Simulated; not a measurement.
The structure in question:

```cif
data_structure
_symmetry_space_group_name_H-M 'P 1'
_symmetry_Int_Tables_number 1
_cell_length_a 3.8395
_cell_length_b 13.3979
_cell_length_c 3.8598
_cell_angle_alpha 90.000
_cell_angle_beta 90.000
_cell_angle_gamma 89.949
_cell_volume 198.55
loop_
_atom_site_label
_atom_site_type_symbol
_atom_site_fract_x
_atom_site_fract_y
_atom_site_fract_z
_atom_site_occupancy
O1 O 0.00072 0.14925 0.50000 1
Ta1 Ta 0.00000 0.14579 0.00000 1
O2 O 0.50072 0.64925 0.50000 1
O3 O 0.49870 0.35018 0.50000 1
O4 O 0.50007 0.18486 0.00000 1
Ta2 Ta 0.50000 0.64579 0.00000 1
Ta3 Ta 0.49942 0.35363 0.00000 1
O5 O 0.00007 0.68486 0.00000 1
O6 O 0.99936 0.31456 0.00000 1
O7 O 0.49971 0.49971 0.00000 1
O8 O 0.49936 0.81456 0.00000 1
O9 O 0.99870 0.85018 0.50000 1
Ta4 Ta 0.99942 0.85363 0.00000 1
O10 O 0.99971 0.99971 0.00000 1
```

Question: What does this file describe?

Answer: The formula is Ta₂O₅. Within 0.01 Å the space group is Cmmm (No. 65), base-centred orthorhombic. Atoms per cell: 14 (4 Ta, 10 O). The Ta atoms are each bonded to six O at 1.93 to 2.26 Å. Not all metal-metal contacts are counted. The bonds build a three-dimensional framework.

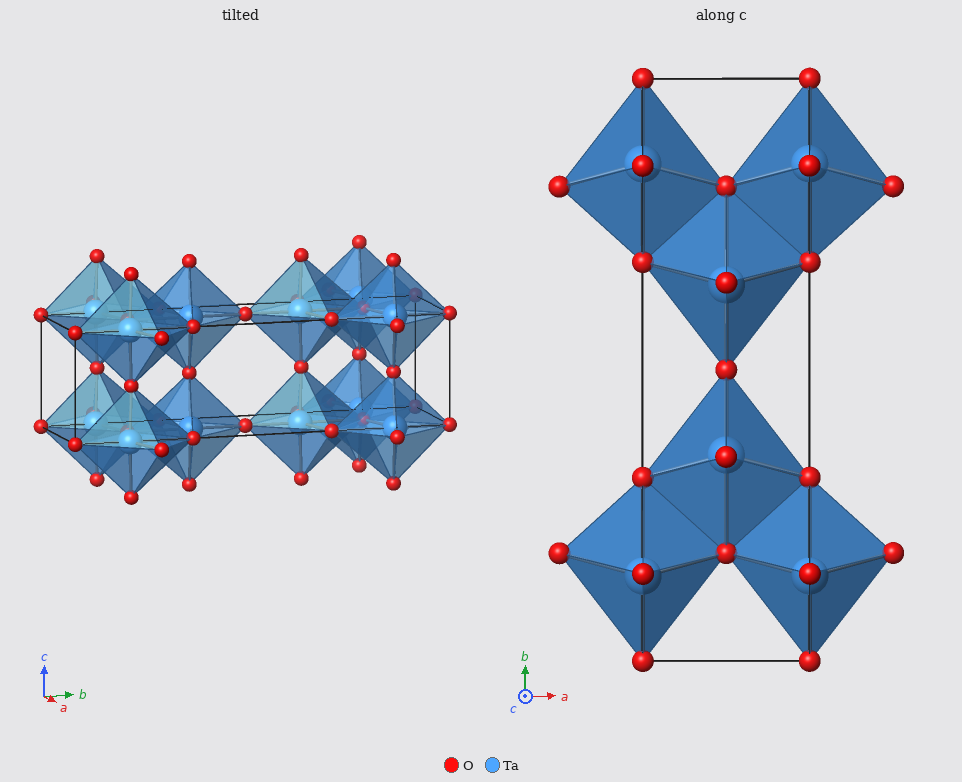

Crystal structure, polyhedral style, seen slightly off an axis and along the c axis. Thin lines show the drawn cell (a repeat of the simulation cell), with boundary atoms drawn in all their periodic places. Some atoms of the next cells are drawn as well. Colours: tantalum blue, oxygen red.

It goes back to a structure listed in the Materials Project. The cell was then strained or its atoms displaced on purpose. It was the input of a calculation with the program.

At this level of theory the run's own cell isn't at rest (stretched, at -6 GPa and force components up to 1.0 eV/Å), so its distances can differ from those at equilibrium, the more so the softer the solid.

The PBEsol single point behind this (7 atoms in its input) took 2.9 s of wall time on 2 threads of AMD EPYC 9R45 (Zen 5), with a peak memory of 0.57 GiB. Launch command: `dft run input.yaml --threads 2 --pin off --max-ram 5120MiB --backend cpu --events-out ev --progress --plain --runs-dir out`. The host was shared, so the time is rough. The program was a development build.
